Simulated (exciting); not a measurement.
# Energy of Al along an even scaling of the cell

System: Al (P6₃/mmc, 2 atoms in the cell).
Method: Kohn-Sham DFT of a periodic cell, LDA-GL, all-electron LAPW+lo, shipped species files, no spin polarisation (exciting sodium).

The 7 runs differ only in the geometry, by an even scaling of the cell at fixed fractional positions. The structure derives from a Materials Project entry.

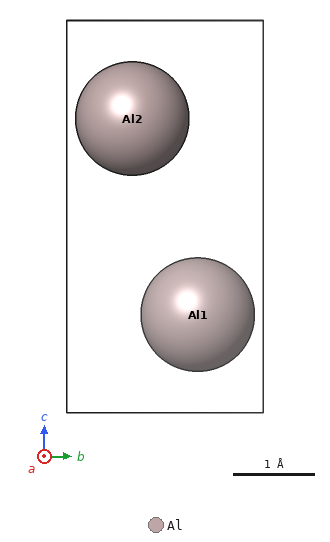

Figure 1. The structure of run 4 (spheres-only view of the cell of the calculation, along the a axis; atoms are numbered from 1 in the order of the input). An atom can appear more than once, as a periodic image.

## Input of run 4
```
<input>
  <title>Al</title>
  <structure speciespath="./" tshift="false">
    <crystal scale="1.88972612463">
      <basevect>2.812455351500 0.000000000000 0.000000000000</basevect>
      <basevect>-1.406227675700 2.435657781400 0.000000000000</basevect>
      <basevect>0.000000000000 0.000000000000 4.866850000000</basevect>
    </crystal>
    <species speciesfile="Al.xml" rmt="2">
      <atom coord="0.333333333300 0.666666666700 0.250000000000"/>
      <atom coord="0.666666666700 0.333333333300 0.750000000000"/>
    </species>
  </structure>
  <groundstate do="fromscratch" ngridk="9 9 5" rgkmax="7.5" gmaxvr="14" lmaxapw="10" lmaxmat="10" lmaxvr="8" stype="Gaussian" swidth="0.00036749" nempty="10" ValenceRelativity="iora*" epsengy="1e-05" epspot="1e-05" maxscl="60" outputlevel="high">
    <libxc exchange="XC_LDA_X" correlation="XC_LDA_C_GL"/>
  </groundstate>
</input>
```

Command:
```bash
OMP_NUM_THREADS=1 exciting_smp
```

Lattice vectors (Å) and fractional positions of run 4:
```
   2.812455    0.000000    0.000000
  -1.406228    2.435658    0.000000
   0.000000    0.000000    4.866850
Al  0.333333  0.666667  0.250000
Al  0.666667  0.333333  0.750000
```

Run 3 has the same physical settings and fractional positions; its lattice vectors (Å) are:
```
   2.793579    0.000000    0.000000
  -1.396790    2.419311    0.000000
   0.000000    0.000000    4.834186
```

## Results, with one run withheld

```tsv
run	volume per atom (Å³)	free energy per atom, from the lowest run given (meV)
1	15.669	0.00
2	16.003	2.15
3	16.336	?
4	16.669	16.23
5	17.003	27.96
6	17.336	42.14
7	17.670	58.39
```

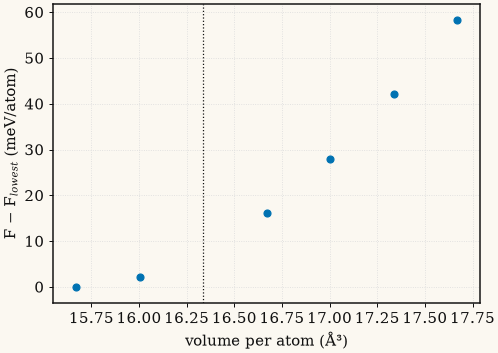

Figure 2. Free energy per atom of the runs given; the dotted line marks run 3.

Estimate the energy of run 3 from the others.

A cubic polynomial in V^(−2/3) (the Birch–Murnaghan form), fitted to the 6 runs given, misses them by at most 0.12 meV per atom. With x = V^(−2/3) − 0.15306 Å⁻², it reads F = 17.3 − 5138.5 x + 3.7971e+05 x² + 4.0034e+05 x³ (meV per atom). At run 3 it gives 7.62 meV per atom, and the run itself gives 7.94. The fit has no minimum inside this range.

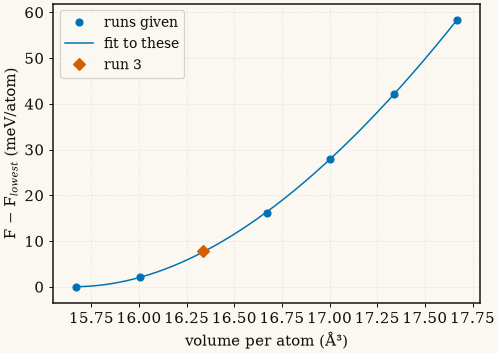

Figure 3. The fit and the withheld run.

## Some lines of the output (run 3)
```
[...]
 DOS at Fermi energy (states/Ha/cell)       :       165.83727839
 Absolute change in total energy   (target) :  0.269623E-03  ( 0.100000E-04)
 Total energy                               :      -484.29513668
 DOS at Fermi energy (states/Ha/cell)       :       165.83669039
 Absolute change in total energy   (target) :  0.433330E-04  ( 0.100000E-04)
 Total energy                               :      -484.29514567
 Fermi energy                               :         0.25612188
 DOS at Fermi energy (states/Ha/cell)       :       165.83576349
 Absolute change in total energy   (target) :  0.898748E-05  ( 0.100000E-04)
 Total energy                               :      -484.29514410
 DOS at Fermi energy (states/Ha/cell)       :       165.83462345
 Absolute change in total energy   (target) :  0.156862E-05  ( 0.100000E-04)
 Total energy                               :      -484.29514413
 DOS at Fermi energy (states/Ha/cell)       :       165.83470709
```

Timing: 7 timed runs behind this (LDA-GL equation of state; inputs of 2 atoms) needed 15 to 20 s of wall time each (median 19 s), on one thread of AMD EPYC 9R45 (Zen 5). The hosts were shared, so the times are rough.
